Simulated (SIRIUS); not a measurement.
# Sr (Strontium) (Fm-3m) in SIRIUS: equation of state

How stiff is Sr (Strontium) in PBE, and what volume does it want? The cell is scaled to several volumes.

All numbers are computed with SIRIUS 7.10.0; they aren't measurements. Logs are shortened: lines on timing, memory, paths and dates and some standing lists are left out, and cuts for length are marked. The log counts tension as positive stress, the text compression.

### 1 The crystal as given

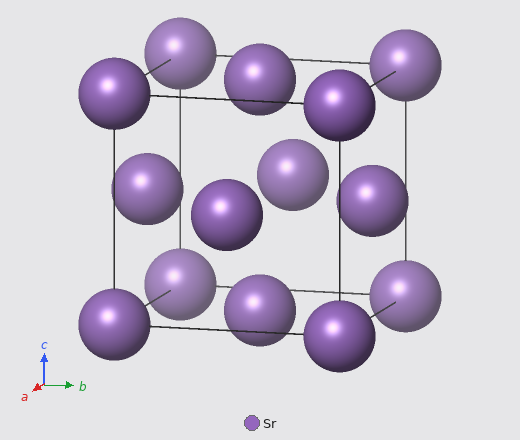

The structure, seen slightly off an axis (strontium purple).

### 2 Single point, PBE, 52.94 Å³/atom (volume scaled by 0.94)

The input, sirius.json:

```json
{
  "control": {
    "processing_unit": "cpu",
    "verbosity": 2,
    "num_bands_to_print": 11,
    "print_forces": true,
    "print_stress": true
  },
  "parameters": {
    "electronic_structure_method": "pseudopotential",
    "xc_functionals": ["XC_GGA_X_PBE", "XC_GGA_C_PBE"],
    "gk_cutoff": 8.3,
    "pw_cutoff": 16.6,
    "ngridk": [8, 8, 8],
    "shiftk": [0, 0, 0],
    "smearing": "fermi_dirac",
    "smearing_width": 0.0018374661,
    "num_bands": 11,
    "num_mag_dims": 0,
    "num_dft_iter": 100,
    "energy_tol": 1e-08,
    "density_tol": 1e-06
  },
  "iterative_solver": {
    "type": "davidson",
    "min_tolerance": 1e-10
  },
  "mixer": {
    "type": "anderson",
    "beta": 0.7,
    "max_history": 8
  },
  "settings": {
    "tol_ne": 1e-10
  },
  "unit_cell": {
    "lattice_vectors": [
      [0.0, 5.631844562646, 5.631844562646],
      [5.631844562646, 0.0, 5.631844562646],
      [5.631844562646, 5.631844562646, 0.0]
    ],
    "atom_coordinate_units": "lattice",
    "atom_types": ["Sr"],
    "atom_files": {
      "Sr": "Sr.json"
    },
    "atoms": {
      "Sr": [
        [0.0, 0.0, 0.0]
      ]
    }
  }
}
```

Potentials or basis: PseudoDojo 0.4.1 PBE standard (scalar relativistic).

The run is started by

```bash
upf_to_json Sr.upf
OMP_NUM_THREADS=1 sirius.scf --input=sirius.json --output=out.json --task=0
```

The log of the run:

```text
[info] SIRIUS version : 7.10.0
[info] number of MPI ranks           : 1
[info] MPI grid                      : 1 1
[info] maximum number of OMP threads : 1
[fft] FFT context for density and potential
[fft] =====================================
[fft]   comm size                             : 1
[fft]   plane wave cutoff                     : 16.6
[fft]   grid size                             : 45 45 45   total : 91125
[fft]   grid limits                           : -22 22   -22 22   -22 22
[fft]   number of G-vectors within the cutoff : 13791
[fft]   local number of G-vectors             : 13791
[fft]   number of G-shells                    : 755
[fft] FFT context for coarse grid
[fft] =====================================
[fft]   comm size                             : 1
[fft]   plane wave cutoff                     : 16.6
[fft]   grid size                             : 45 45 45   total : 91125
[fft]   grid limits                           : -22 22   -22 22   -22 22
[fft]   number of G-vectors within the cutoff : 13791
[fft]   local number of G-vectors             : 13791
[fft]   number of G-shells                    : 755
[unit cell] lattice vectors
[unit cell]   a1 :       0.0000000000      5.6318445626      5.6318445626
[unit cell]   a2 :       5.6318445626      0.0000000000      5.6318445626
[unit cell]   a3 :       5.6318445626      5.6318445626      0.0000000000
[unit cell] reciprocal lattice vectors
[unit cell]   b1 :      -0.5578265910      0.5578265910      0.5578265910
[unit cell]   b2 :       0.5578265910     -0.5578265910      0.5578265910
[unit cell]   b3 :       0.5578265910      0.5578265910     -0.5578265910
[unit cell] unit cell volume :       357.25801045 [a.u.^3]
[unit cell] 1/sqrt(omega)    :         0.05290650
[unit cell] MT volume        :         0.00000000 ( 0.00%)
[unit cell] IT volume        :       357.25801045 (100.00%)
[unit cell] number of atom types : 1
[unit cell] type id : 0 symbol : Sr mt_radius :  18.330000 num_atoms : 1
[unit cell] total number of atoms : 1
[unit cell] number of symmetry classes : 1
[unit cell] number of PAW atoms : 0
[unit cell] atom id  type id  class id             position                      vector_field
[unit cell] ------------------------------------------------------------------------------------------
[unit cell]      0        0        0      0.00000   0.00000   0.00000      0.00000   0.00000   0.00000
[unit cell] atom id         position (Cartesian, a.u.)
[unit cell] ---------------------------------------------
[unit cell]      0       0.000000    0.000000    0.000000
[unit cell] class id : 0 atom id : 0
[unit cell] minimum bond length:     7.964631
[unit cell] total number of pseudo wave-functions: 5
[sym] space group number   : 225
[sym] international symbol : Fm-3m
[sym] Hall symbol          : -F 4 2 3
[sym] space group transformation matrix :
[sym]   0.0000  0.5000  0.5000
[sym]   0.5000  0.0000  0.5000
[sym]   0.5000  0.5000  0.0000
[sym] space group origin shift :
[sym]   0.0000  0.0000  0.0000
[sym] number of space group operations  : 48
[sym] number of magnetic group operations : 48
[sym] metric tensor error: 0.0000e+00
[sym] rotation matrix error: 8.5909e-17
[sym] symmetry operations
[... list of symmetry operations ...]
[atom type] label          : Sr
[atom type] --------------------------------------------------------------------------------
[atom type] symbol         : Sr
[atom type] name           :
[atom type] zn             : 10
[atom type] mass           : 0
[atom type] mt_radius      : 18.33
[atom type] num_mt_points  : 1834
[atom type] grid_origin    : 0
[atom type] grid_name      : external
[atom type] number of core electrons    : 0
[atom type] number of valence electrons : 10
[atom type] total number of radial functions : 6
[atom type] lmax of radial functions         : 2
[atom type] max. number of radial functions  : 2
[... 143 lines left out ...]
[find] PAW contribution               :       0.00000000
[find] smearing (-TS)                 :      -0.00025763
[find] SCF correction                 :       0.01833501
[find] Total energy                   :     -34.23356381 (Ha),     -68.46712763 (Ry)
[find] Free energy (E-TS)             :     -34.23382144 (Ha),     -68.46764288 (Ry)
[find] band gap (eV)                  :       0.00000000
[find] Efermi                         :       0.19733354
[find] iteration : 1, RMS : 4.342141936821e-04, energy difference : -6.258188693550e-03
[find] Hartree energy of density residual : 3.732160059366e-05
[find] | SCF iteration   2 out of 100|
[diagonalize] iterative solver tolerance (occupied, empty): 3.17025e-05 3.17025e-05
[diagonalize] average number of iterations: 1.55172
[... levels, occupations and energy terms ...]
[find] Total energy                   :     -34.23358684 (Ha),     -68.46717367 (Ry)
[find] Free energy (E-TS)             :     -34.23384517 (Ha),     -68.46769034 (Ry)
[find] band gap (eV)                  :       0.00000000
[find] Efermi                         :       0.19767554
[find] iteration : 2, RMS : 1.815940368980e-04, energy difference : -2.302175325042e-05
[find] Hartree energy of density residual : 5.529188391862e-08
[find] | SCF iteration   3 out of 100|
[diagonalize] iterative solver tolerance (occupied, empty): 1.58513e-05 1.58513e-05
[diagonalize] average number of iterations: 1.68966
[find] Total energy                   :     -34.23358959 (Ha),     -68.46717917 (Ry)
[find] Free energy (E-TS)             :     -34.23384820 (Ha),     -68.46769640 (Ry)
[find] band gap (eV)                  :       0.00000000
[find] Efermi                         :       0.19788315
[find] iteration : 3, RMS : 1.032693926917e-05, energy difference : -2.751275502533e-06
[find] Hartree energy of density residual : 4.910147794607e-09
[find] | SCF iteration   4 out of 100|
[diagonalize] iterative solver tolerance (occupied, empty): 1.03269e-06 1.03269e-06
[... 73 lines left out ...]
[find] Total energy                   :     -34.23359062 (Ha),     -68.46718123 (Ry)
[find] Free energy (E-TS)             :     -34.23384919 (Ha),     -68.46769838 (Ry)
[find] band gap (eV)                  :       0.00000000
[find] Efermi                         :       0.19787553
[find] iteration : 12, RMS : 2.591297644105e-08, energy difference : -3.092992528764e-11
[find] Hartree energy of density residual : 2.565605386356e-14
[find] | SCF iteration  13 out of 100|
[diagonalize] iterative solver tolerance (occupied, empty): 2.54303e-10 2.54303e-10
[diagonalize] average number of iterations: 2.2069
[find] Total energy                   :     -34.23359062 (Ha),     -68.46718123 (Ry)
[find] Free energy (E-TS)             :     -34.23384919 (Ha),     -68.46769838 (Ry)
[find] band gap (eV)                  :       0.00000000
[find] Efermi                         :       0.19787549
[find] iteration : 13, RMS : 7.660241462679e-09, energy difference : -4.497735517361e-12
[find] Hartree energy of density residual : 2.076158205813e-14
[find] bands are converged : false
[find] iterative solver converged : false
[find] +------------------------------+
[find] | SCF iteration  14 out of 100|
[find] +------------------------------+
[diagonalize] iterative solver tolerance (occupied, empty): 1.27152e-10 1.27152e-10
[diagonalize] average number of iterations: 1.86207
[diagonalize] Lowest band energies
[diagonalize] ik:    0   -1.143915   -0.477938   -0.477938   -0.477938    0.062410    0.286506    0.286506    0.286506    0.342711    0.342711    0.460107
[diagonalize] ik:    1   -1.143826   -0.479181   -0.478103   -0.478103    0.071899    0.272529    0.290561    0.290561    0.337481    0.337481    0.481631
[diagonalize] ik:    2   -1.143609   -0.482130   -0.478501   -0.478501    0.098138    0.245513    0.292195    0.292195    0.340472    0.340472    0.452107
[diagonalize] ik:    3   -1.143393   -0.485011   -0.478897   -0.478897    0.133568    0.219121    0.284379    0.284379    0.365139    0.365139    0.423735
[diagonalize] ik:    4   -1.143303   -0.486186   -0.479060   -0.479060    0.156757    0.202432    0.280364    0.280364    0.382744    0.382744    0.413801
[diagonalize] ...
[diagonalize] ik:   24   -1.143202   -0.484466   -0.481163   -0.480325    0.162797    0.219620    0.239470    0.323170    0.351128    0.393167    0.417743
[diagonalize] ik:   25   -1.143130   -0.484288   -0.482376   -0.480512    0.191716    0.210584    0.231652    0.305074    0.364322    0.395897    0.403248
[diagonalize] ik:   26   -1.143160   -0.483850   -0.482765   -0.480090    0.186068    0.220242    0.224692    0.303837    0.361126    0.372241    0.436997
[diagonalize] ik:   27   -1.143101   -0.485002   -0.481637   -0.480974    0.184307    0.213476    0.234124    0.322970    0.394556    0.400655    0.402998
[diagonalize] ik:   28   -1.143100   -0.483329   -0.483329   -0.481017    0.200117    0.222523    0.222523    0.284395    0.394660    0.404177    0.407562
[find] Charges and magnetic moments
[find] --------------------------------------------------------------------------------
[find] total charge          : 10.000000
[find] Energy
[find] --------------------------------------------------------------------------------
[find] valence_eval_sum               :      -4.86983013
[find] <rho|V^{XC}>                   :      -6.10145882
[find] <rho|E^{XC}>                   :      -8.31916536
[find] <mag|B^{XC}>                   :       0.00000000
[find] <rho|V^{H}>                    :      13.58730792
[find] one-electron contribution      :     -12.35567923 (Ha),     -24.71135846 (Ry)
[find] hartree contribution           :       6.79365396
[find] xc contribution                :      -8.31916536
[find] ewald contribution             :     -20.35239975
[find] PAW contribution               :       0.00000000
[find] smearing (-TS)                 :      -0.00025857
[find] SCF correction                 :      -0.00000024
[find] Total energy                   :     -34.23359062 (Ha),     -68.46718123 (Ry)
[find] Free energy (E-TS)             :     -34.23384919 (Ha),     -68.46769838 (Ry)
[find] band gap (eV)                  :       0.00000000
[find] Efermi                         :       0.19787550
[find] iteration : 14, RMS : 7.041683252386e-09, energy difference : 1.601563326403e-11
[find] Hartree energy of density residual : 1.426405987614e-14
[find] bands are converged : false
[find] iterative solver converged : true
[find] converged after 15 SCF iterations!
[find] Charges and magnetic moments
[find] --------------------------------------------------------------------------------
[find] total charge          : 10.000000
[find] Energy
[find] --------------------------------------------------------------------------------
[find] valence_eval_sum               :      -4.86983013
[find] <rho|V^{XC}>                   :      -6.10145882
[find] <rho|E^{XC}>                   :      -8.31916536
[find] <mag|B^{XC}>                   :       0.00000000
[find] <rho|V^{H}>                    :      13.58730792
[find] one-electron contribution      :     -12.35567923 (Ha),     -24.71135846 (Ry)
[find] hartree contribution           :       6.79365396
[find] xc contribution                :      -8.31916536
[find] ewald contribution             :     -20.35239975
[find] PAW contribution               :       0.00000000
[find] smearing (-TS)                 :      -0.00025857
[find] SCF correction                 :      -0.00000024
[find] Total energy                   :     -34.23359062 (Ha),     -68.46718123 (Ry)
[find] Free energy (E-TS)             :     -34.23384919 (Ha),     -68.46769838 (Ry)
[find] band gap (eV)                  :       0.00000000
[find] Efermi                         :       0.19787550
[ground_state] === stress tensor components [kbar] ===
[ground_state] === stress_kin ===
[ground_state] -4995.152100   -0.000000    0.000000
[ground_state]    -0.000000-4995.152100    0.000000
[ground_state]     0.000000    0.000000-4995.152100
[ground_state] === stress_har ===
[ground_state] -1864.909656   -0.000000    0.000000
[ground_state]    -0.000000-1864.909656    0.000000
[ground_state]     0.000000    0.000000-1864.909656
[ground_state] === stress_ewald ===
[ground_state]  5586.888445    0.000000   -0.000000
[ground_state]     0.000000 5586.888445   -0.000000
[ground_state]    -0.000000   -0.000000 5586.888445
[ground_state] === stress_vloc ===
[ground_state]  5534.275921    0.000000   -0.000000
[ground_state]     0.000000 5534.275921   -0.000000
[ground_state]    -0.000000   -0.000000 5534.275921
[ground_state] === stress_xc ===
[ground_state] -1745.269603   -0.000000    0.000000
[ground_state]    -0.000000-1745.269603    0.000000
[ground_state]     0.000000    0.000000-1745.269603
[ground_state] === stress_core ===
[ground_state]  3416.303724    0.000000   -0.000000
[ground_state]     0.000000 3416.303724   -0.000000
[ground_state]    -0.000000   -0.000000 3416.303724
[ground_state] === stress_nonloc ===
[ground_state] -5936.139536   -0.000000   -0.000000
[ground_state]    -0.000000-5936.139536    0.000000
[ground_state]    -0.000000    0.000000-5936.139536
[ground_state] === stress_us_nl ===
[ground_state] -5936.139536   -0.000000   -0.000000
[ground_state]    -0.000000-5936.139536    0.000000
[ground_state]    -0.000000    0.000000-5936.139536
[ground_state] === stress_total ===
[ground_state]    -4.002806    0.000000   -0.000000
[ground_state]     0.000000   -4.002806   -0.000000
[ground_state]    -0.000000   -0.000000   -4.002806
[ground_state] ==== total Forces in Ha/bohr =====
[ground_state] atom:    0, force:       0.0000000      0.0000000      0.0000000
[ground_state] ==== ultrasoft contribution from Qij =====
[ground_state] atom:    0, force:       0.0000000      0.0000000      0.0000000
[ground_state] ==== non-local contribution from Beta-projector =====
[ground_state] atom:    0, force:       0.0000000      0.0000000      0.0000000
[ground_state] ==== contribution from local potential =====
[ground_state] atom:    0, force:       0.0000000      0.0000000      0.0000000
[ground_state] ==== contribution from core density =====
[ground_state] atom:    0, force:       0.0000000      0.0000000      0.0000000
[ground_state] ==== Ewald forces from ions =====
[ground_state] atom:    0, force:       0.0000000      0.0000000      0.0000000
[~DFT_ground_state] local op. applied: 11272
[~DFT_ground_state] evp. work count: 3974.02
[~DFT_ground_state] number of iterative solver steps: 1301
```

Run time: 32 s. Hardware: 1 thread of Arm Neoverse V1, shared host; peak memory 0.3 GiB.

What came out:

- Free energy: -931.5505 eV
- Pressure: 0.4 GPa
- Band gap on the k mesh: none (metal or under the smearing width)

### 3 Single point, PBE, 54.07 Å³/atom (volume scaled by 0.96)

sirius.json: that of step 2 with these lines changed.

```diff
@@ -37,5 +37,5 @@
     "lattice_vectors": [
-      [0.0, 5.631844562646, 5.631844562646],
-      [5.631844562646, 0.0, 5.631844562646],
-      [5.631844562646, 5.631844562646, 0.0]
+      [0.0, 5.671506746443, 5.671506746443],
+      [5.671506746443, 0.0, 5.671506746443],
+      [5.671506746443, 5.671506746443, 0.0]
     ],
```

Potentials or basis: PseudoDojo 0.4.1 PBE standard (scalar relativistic).

The run is started by

```bash
upf_to_json Sr.upf
OMP_NUM_THREADS=1 sirius.scf --input=sirius.json --output=out.json --task=0
```

It took 32 s on 1 thread of Arm Neoverse V1, shared host; peak memory 0.31 GiB.

It converged, with:

```yaml
Free_energy: -931.5524 eV
Pressure: 0.1 GPa
Band_gap_on_the_k_mesh: none (metal or under the smearing width)
```

### 4 Single point, PBE, 55.19 Å³/atom (volume scaled by 0.98)

sirius.json: that of step 3 with these lines changed.

```diff
@@ -37,5 +37,5 @@
     "lattice_vectors": [
-      [0.0, 5.671506746443, 5.671506746443],
-      [5.671506746443, 0.0, 5.671506746443],
-      [5.671506746443, 5.671506746443, 0.0]
+      [0.0, 5.710621822212, 5.710621822212],
+      [5.710621822212, 0.0, 5.710621822212],
+      [5.710621822212, 5.710621822212, 0.0]
     ],
```

The run is started by

```bash
upf_to_json Sr.upf
OMP_NUM_THREADS=1 sirius.scf --input=sirius.json --output=out.json --task=0
```

It took 31 s on 1 thread of Arm Neoverse V1, shared host; peak memory 0.31 GiB.

Results (log left out):

```
Free energy            : -931.5525 eV
Pressure               : -0.1 GPa
Band gap on the k mesh : none (metal or under the smearing width)
```

(Continued in part 2 of 2.)
